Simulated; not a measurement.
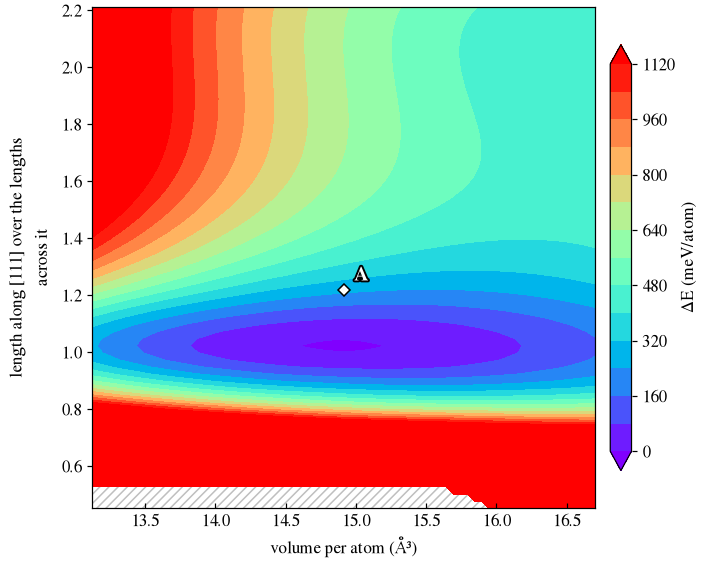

Pt (Im-3m, No. 229; 1 atom in the cell). The energy is mapped over volume and the cell's shape. Coordinates scanned: (1) volume per atom; (2) length along [111] over the lengths across it, relative to the cubic cell. Nothing is relaxed (symmetry fixes all fractional coordinates). Grid: 7 × 9 points. At 5 points there is no value (left out of the scan, as a rule where atoms come close). Points are written as (first, second). Energies are in meV/atom, from the lowest grid point. Method: DFT LDA, scalar-relativistic, plane waves, PAW. Settings: cutoff 420 eV, k-mesh 22×22×22, gaussian smearing 0.15 eV, no spin polarisation.

Drawn: filled contours, one colour for all values above the top of the scale, hatched blanks where no value was computed, the point A. Between grid points the surface is interpolated.

**Is A at rest? If not, where is it pushed?**

A, at (14.91 Å³, 1.219), is not a stationary point. The computed force is 77 meV/atom for each Å³ towards larger values of volume per atom and 1500 meV/atom for each unit towards smaller values of the second coordinate.

PAW datasets: the set soft_1.

Run time: the run behind this took 20 min (wall time) on one thread of Arm Neoverse N1. Launch command: `dft run input.yaml --threads 1 --pin off --max-ram 2048MiB --backend cpu --events-out ev --progress --plain --runs-dir out`. The host was shared, and the program was a development build.
